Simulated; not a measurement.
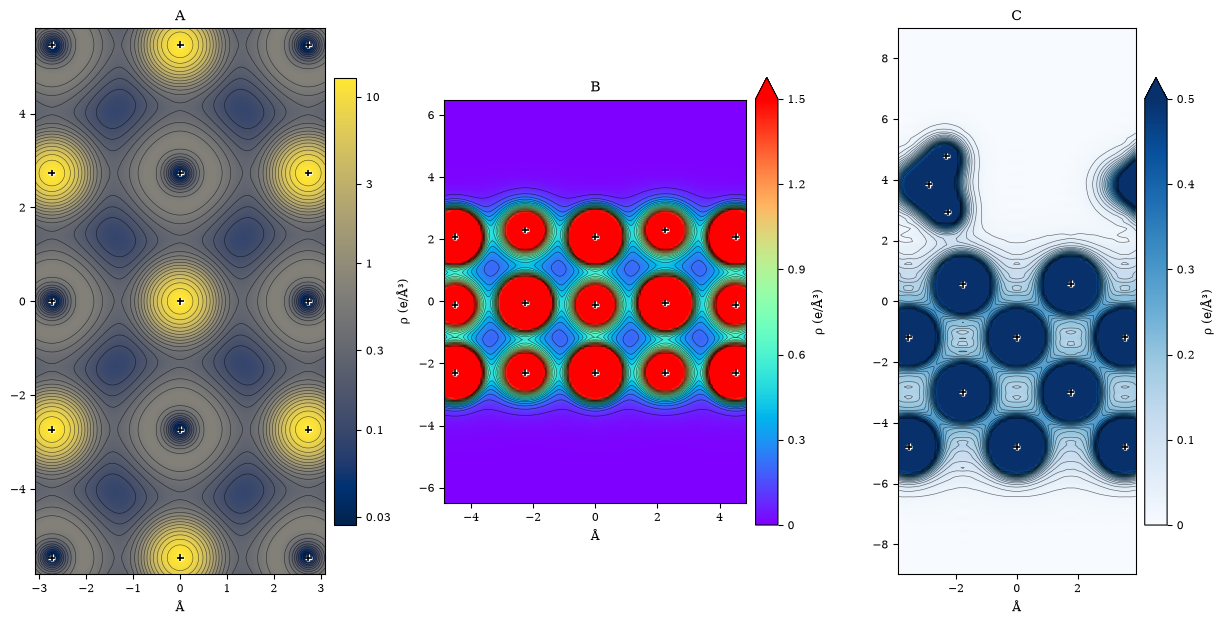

The valence pseudo-density of 3 systems, each on a plane through atoms (crosses mark nuclei in the plane).

Level of theory: DFT PBE+D3(BJ), scalar-relativistic, plane waves, PAW.

System 1: Cu$_{16}$H$_{2}$CF$_{2}$ (slab), the (11̄0) plane of the calculation cell, a cut from vacuum to vacuum. Computed without spin polarisation.

```cif
data_structure
_symmetry_space_group_name_H-M 'P 1'
_symmetry_Int_Tables_number 1
_cell_length_a 5.0394
_cell_length_b 5.0394
_cell_length_c 25.1568
_cell_angle_alpha 90.000
_cell_angle_beta 90.000
_cell_angle_gamma 90.000
_cell_volume 638.86
loop_
_atom_site_label
_atom_site_type_symbol
_atom_site_fract_x
_atom_site_fract_y
_atom_site_fract_z
_atom_site_occupancy
Cu1 Cu 0.25000 0.25000 0.31801 1
Cu2 Cu 0.25000 0.75000 0.31801 1
Cu3 Cu 0.75000 0.25000 0.31801 1
Cu4 Cu 0.75000 0.75000 0.31801 1
Cu5 Cu 0.50000 0.50000 0.38883 1
Cu6 Cu 0.50000 0.00000 0.38883 1
Cu7 Cu 0.00000 0.50000 0.38883 1
Cu8 Cu 0.00000 0.00000 0.38883 1
Cu9 Cu 0.74957 0.75013 0.46110 1
Cu10 Cu 0.74963 0.24951 0.46117 1
Cu11 Cu 0.25017 0.75016 0.46104 1
Cu12 Cu 0.25012 0.24946 0.46110 1
Cu13 Cu 0.00008 0.99908 0.53138 1
Cu14 Cu 0.00014 0.50004 0.53064 1
Cu15 Cu 0.49967 0.99967 0.53141 1
Cu16 Cu 0.49933 0.50004 0.53134 1
F1 F 0.90591 0.06462 0.65821 1
C1 C 0.85375 0.33173 0.66111 1
F2 F 0.58350 0.36526 0.66188 1
H1 H 0.93351 0.42793 0.62496 1
H2 H 0.93732 0.41006 0.69827 1
```

System 2: HfN (slab), the (11̄0) plane of the calculation cell, a cut from vacuum to vacuum. Relaxed with some atoms or directions held in place (force components of up to 1.2 eV/Å remain).

```cif
data_structure
_symmetry_space_group_name_H-M 'P 1'
_symmetry_Int_Tables_number 1
_cell_length_a 6.3878
_cell_length_b 6.3878
_cell_length_c 20.5169
_cell_angle_alpha 90.000
_cell_angle_beta 90.000
_cell_angle_gamma 90.000
_cell_volume 837.17
loop_
_atom_site_label
_atom_site_type_symbol
_atom_site_fract_x
_atom_site_fract_y
_atom_site_fract_z
_atom_site_occupancy
Hf1 Hf 0.25000 0.25000 0.38992 1
Hf2 Hf 0.25000 0.75000 0.38992 1
Hf3 Hf 0.75000 0.25000 0.38992 1
Hf4 Hf 0.75000 0.75000 0.38992 1
N1 N 0.50000 0.50000 0.38992 1
N2 N 0.50000 0.00000 0.38992 1
N3 N 0.00000 0.50000 0.38992 1
N4 N 0.00000 0.00000 0.38992 1
Hf5 Hf 0.50000 0.50000 0.49900 1
Hf6 Hf 0.50000 0.00000 0.49900 1
Hf7 Hf 0.00000 0.50000 0.49900 1
Hf8 Hf 0.00000 0.00000 0.49900 1
N5 N 0.75000 0.75000 0.49635 1
N6 N 0.75000 0.25000 0.49635 1
N7 N 0.25000 0.75000 0.49635 1
N8 N 0.25000 0.25000 0.49635 1
Hf9 Hf 0.75000 0.75000 0.60319 1
Hf10 Hf 0.75000 0.25000 0.60319 1
Hf11 Hf 0.25000 0.75000 0.60319 1
Hf12 Hf 0.25000 0.25000 0.60319 1
N9 N 0.00000 0.00000 0.61353 1
N10 N 0.00000 0.50000 0.61353 1
N11 N 0.50000 0.00000 0.61353 1
N12 N 0.50000 0.50000 0.61353 1
```

System 3: InP, the (001) plane of the conventional cell. Space group Fm-3m.

```yaml
crystal:
  lattice:
    - [5.46581, 0.00000, 0.00000]
    - [0.00000, 5.46581, 0.00000]
    - [0.00000, 0.00000, 5.46581]
  atoms:
    - { symbol: In, position: [0.00000, 0.00000, 0.00000] }
    - { symbol: In, position: [0.50000, 0.50000, 0.00000] }
    - { symbol: In, position: [0.50000, 0.00000, 0.50000] }
    - { symbol: In, position: [0.00000, 0.50000, 0.50000] }
    - { symbol: P, position: [0.50000, 0.00000, 0.00000] }
    - { symbol: P, position: [0.00000, 0.50000, 0.00000] }
    - { symbol: P, position: [0.00000, 0.00000, 0.50000] }
    - { symbol: P, position: [0.50000, 0.50000, 0.50000] }
```

> Which map belongs to which system?

Panel A is system 3, InP: the plane holds In and P. In–P (2.73 Å): the density is about 0.31 e/Å³ at the midpoint. Panel B is system 2, HfN: the plane holds Hf and N. Hf–N (2.18 Å): ρ at the midpoint is about 0.63 e/Å³. Panel C is system 1, Cu$_{16}$H$_{2}$CF$_{2}$: the plane holds Cu, C and H. C–H (1.10 Å): ρ at the midpoint is about 2.1 e/Å³.

Wall-clock times: PBE+D3(BJ) cell relaxation (2 atoms), 4.3 s on 4 threads of Arm Neoverse V1; PBE+D3(BJ) single point (21 atoms), 44 s on 4 threads of Arm Neoverse V2; PBE+D3(BJ) relaxation (24 atoms), 2.2 min on 4 threads of Arm Neoverse V1. Launch command of the longest: `dft run input.yaml --threads 4 --pin off --max-ram 12288MiB --backend cpu --events-out ev --progress --plain --runs-dir out`. Each time covers all that its run computed. The hosts were shared with other jobs. The program was a development build.
